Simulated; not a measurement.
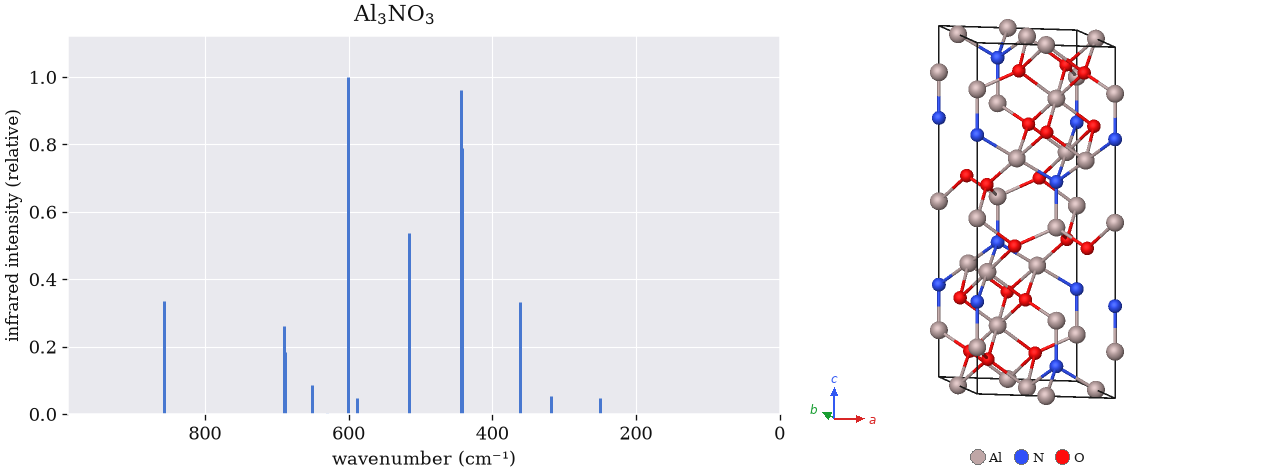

The figure shows the infrared spectrum of the zone-centre phonons for Al₃NO₃, space group R-3m (No. 166). The spectrum is scaled to its strongest line. These are zero-field (TO) frequencies; inactive modes don't show. The conventional cell is drawn beside the plot.

The given structure:
```yaml
crystal:
  lattice:
    - [2.81467, 1.62505, 4.66546]
    - [-2.81467, 1.62505, 4.66546]
    - [0.00000, -3.25011, 4.66546]
  atoms:
    - { symbol: Al, position: [0.86732, 0.86732, 0.86732] }
    - { symbol: Al, position: [0.13268, 0.13268, 0.13268] }
    - { symbol: Al, position: [0.50000, 0.50000, 0.50000] }
    - { symbol: Al, position: [0.50000, 0.00000, 0.50000] }
    - { symbol: Al, position: [0.50000, 0.50000, 0.00000] }
    - { symbol: Al, position: [0.00000, 0.50000, 0.50000] }
    - { symbol: N, position: [0.26257, 0.26257, 0.26257] }
    - { symbol: N, position: [0.73743, 0.73743, 0.73743] }
    - { symbol: O, position: [0.25943, 0.73324, 0.25943] }
    - { symbol: O, position: [0.25943, 0.25943, 0.73324] }
    - { symbol: O, position: [0.73324, 0.25943, 0.25943] }
    - { symbol: O, position: [0.74057, 0.26676, 0.74057] }
    - { symbol: O, position: [0.74057, 0.74057, 0.26676] }
    - { symbol: O, position: [0.26676, 0.74057, 0.74057] }
```

Computed with an electronic-structure code: perturbation theory at the zone centre of a relaxed insulator, optical modes (intensities summed over a level), dielectric tensors and Born charges, a negative frequency is imaginary, spin-unpolarised plane waves. Level: PBEsol.

periodic directions 3; potentials PAW; wave cutoff 420 eV; k mesh 4×4×4.

Which are the strongest infrared lines?

The strongest infrared line is at 601.0 cm⁻¹, followed by 443.8 (96 % of it), 441.4 (79 % of it) and 516.1 (54 % of it).

Caveats: empty bands loosely converged; reference bands not vouched for.

Run time: the PBEsol phonon run behind this needed 36 s of wall time on one NVIDIA H100 GPU, with 2 threads of AMD EPYC 7R13 (Zen 3). The host was shared with other jobs. The program was a development build.
